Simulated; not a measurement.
SnO2

The calculation's input:

```
crystal:
  lattice:
    - [3.5494058091, -3.5494058091, 0.0]
    - [3.5494058091, 3.5494058091, 0.0]
    - [0.0, 0.0, 5.4266603692]
  atoms:
    - { symbol: Sn, position: [0.0, 0.5, 0.5] }
    - { symbol: Sn, position: [0.5, 0.0, 0.5] }
    - { symbol: Sn, position: [0.0, 0.0, 0.0] }
    - { symbol: Sn, position: [0.5, 0.5, 0.0] }
    - { symbol: O, position: [0.75, 0.25, 0.6772654597] }
    - { symbol: O, position: [0.25, 0.75, 0.6772654597] }
    - { symbol: O, position: [0.75, 0.75, 0.8227345403] }
    - { symbol: O, position: [0.25, 0.25, 0.8227345403] }
    - { symbol: O, position: [0.25, 0.25, 0.3227345403] }
    - { symbol: O, position: [0.75, 0.75, 0.3227345403] }
    - { symbol: O, position: [0.25, 0.75, 0.1772654597] }
    - { symbol: O, position: [0.75, 0.25, 0.1772654597] }
basis:
  ecutwfc: 500
kpoints:
  mp_grid: { grid: [6, 6, 6] }
hamiltonian:
  xc: r2scan
scf:
  occupations: { method: gaussian, width: 0.02 }
output:
  forces: true
  stress: true
  eigenvalues: true
  write_density: true
  write_potential: true
  elf: true
  volumetric_format: npy
relax:
  adjacent_minimum: "off"
  f_tol: 0.015
  max_steps: 60
  cell: { stress_tol: 0.15 }
```

Run with:

```sh
dft run input.yaml --threads 2 --pin off --max-ram 5120MiB --backend cpu --events-out ev --progress --plain --runs-dir out
```

Space group P4₂/nmc; a cell that goes back to a database of computed crystals (as listed there, or changed since), not necessarily the ambient phase.

Theory: DFT r2SCAN, scalar-relativistic, plane waves, PAW.

In a PAW calculation such maps are meaningful between the atoms, not at the nuclei.

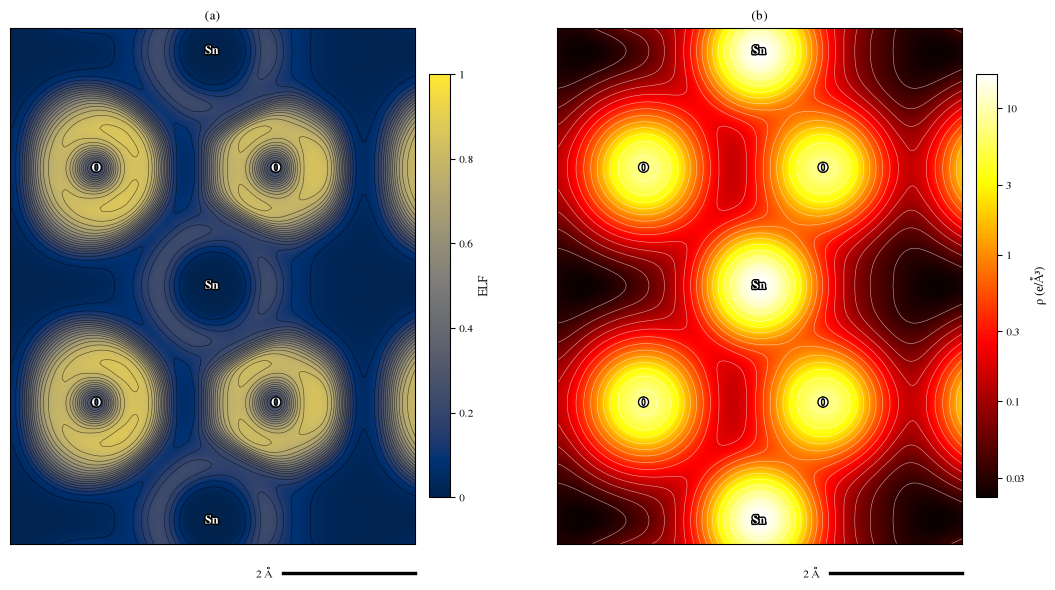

Figure 1. (a) electron localisation function; (b) valence pseudo-density on the (110) plane of the calculation cell.

Question: Interpret the plot.

Answer: Atoms in the plane: Sn and O. Sn–O (2.02 Å): ρ is about 0.73 e/Å³ halfway; the ELF peaks at about 0.80 in the valence shell of O, 0.6 Å from its nucleus, and is about 0.25 at the midpoint: no localised pair shows between them. Between the atoms the lowest density in this plane is 0.02 e/Å³.

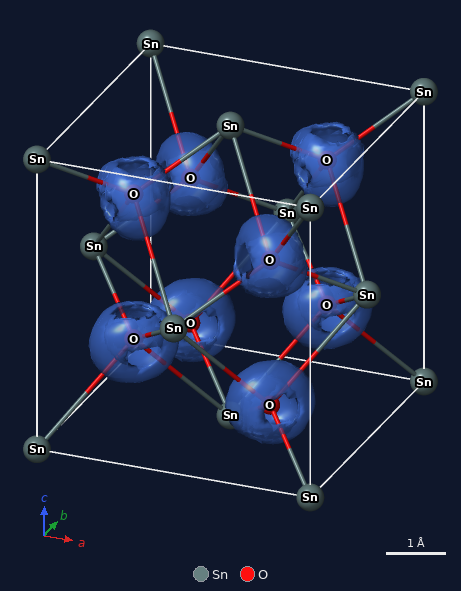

Figure 2. Isosurface of the electron localisation function at 0.8 (blue), seen at an oblique angle. Core shells and regions of very low density are left out. Sticks mark near contacts.

Question: Where are the electrons localised?

Answer: At this value the surface marks out eight regions wrapped around O (the valence shell of each), counted in one cell of 12 atoms. Regions shared between cells count once.

Question: Metal or insulator at this level of theory?

Answer: It is gapped, with a Kohn–Sham gap of 1.7 eV on the k-point mesh, an upper bound to the gap of this method.

Timing: the r2SCAN cell relaxation behind this (12 atoms in its input) needed 36 s on 2 threads of Intel Xeon Platinum 8124M (Skylake/Cascade Lake), with a peak memory of 0.91 GiB. The host was shared, so the time is rough. The program was a development build.
